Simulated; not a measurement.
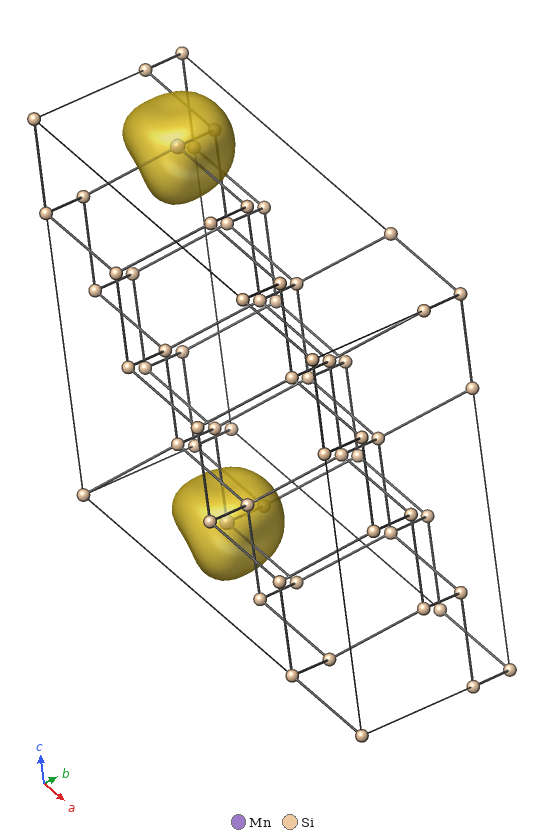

*MnSi$_{31}$ (cell charge −1, with a compensating background) (cell with a defect). Isosurface of the spin density at +0.06 e/Å³ (yellow), seen slightly off an axis. Sticks mark near contacts.*

Spin-polarised.

Theory: DFT PBEsol, scalar-relativistic, plane waves, PAW.

Core electrons are frozen (PAW), and the valence fields are smoothed inside the atomic spheres.

```xyz
32
Lattice="-5.4338 5.4338 5.4338 5.4338 -5.4338 5.4338 5.4338 5.4338 -5.4338" Properties=species:S:1:pos:R:3 pbc="T T T"
Mn    1.3585   -1.3585    4.0754
Si    6.8053    1.3569    1.3600
Si    1.3585    4.0754   -1.3585
Si   -1.3600    1.3600    4.0884
Si    1.3714    1.3600    1.3569
Si    4.0738    4.0884    1.3600
Si    4.0769    1.3600    4.0624
Si   -4.0754    4.0754    4.0754
Si   -1.3569    4.0624    1.3600
Si    1.3454    6.7908    1.3569
Si    1.3585    4.0754    4.0754
Si    4.0770   -4.0770    4.0884
Si    1.3455    1.3600    6.7938
Si    4.0739    4.0623    6.7908
Si   -1.3600    6.7908    4.0623
Si    4.0770   -1.3455    1.3569
Si    5.4342    2.7172   -2.7166
Si    0.0061    5.4373    5.4277
Si    5.4304   -2.7109    2.7229
Si    2.7204    5.4277   -2.7108
Si   -5.4277    5.4277    5.4373
Si    2.7204    2.7230   -0.0061
Si    2.7166   -0.0003    2.7172
Si    5.4399    2.7229    2.7135
Si    2.7166   -2.7166    5.4335
Si    5.4303   -0.0060    5.4278
Si    0.0060    2.7135    2.7229
Si    2.7108    5.4373    2.7230
Si    0.0003   -0.0003    5.4335
Si    2.7109    2.7134    5.4278
Si    2.7109   -0.0060    8.1472
Si   -2.7230    2.7230    5.4373
```

**Describe the spin distribution.**

The largest spin moments sit on Mn: +3.0 μB in one cell of 32 atoms: a single local moment. The cell of the calculation (32 atoms) carries 3.9 μB of net spin moment.

Time and hardware: a run of the PBEsol relaxation behind this (32 atoms in its input) needed 44 s of wall time on 4 threads of Arm Neoverse V2, with a peak memory of 1.7 GiB. Launch command: `dft run input.yaml --threads 4 --pin off --max-ram 6144MiB --backend cpu --events-out ev --progress --plain --runs-dir out`. The host was shared, and the program was a development build.
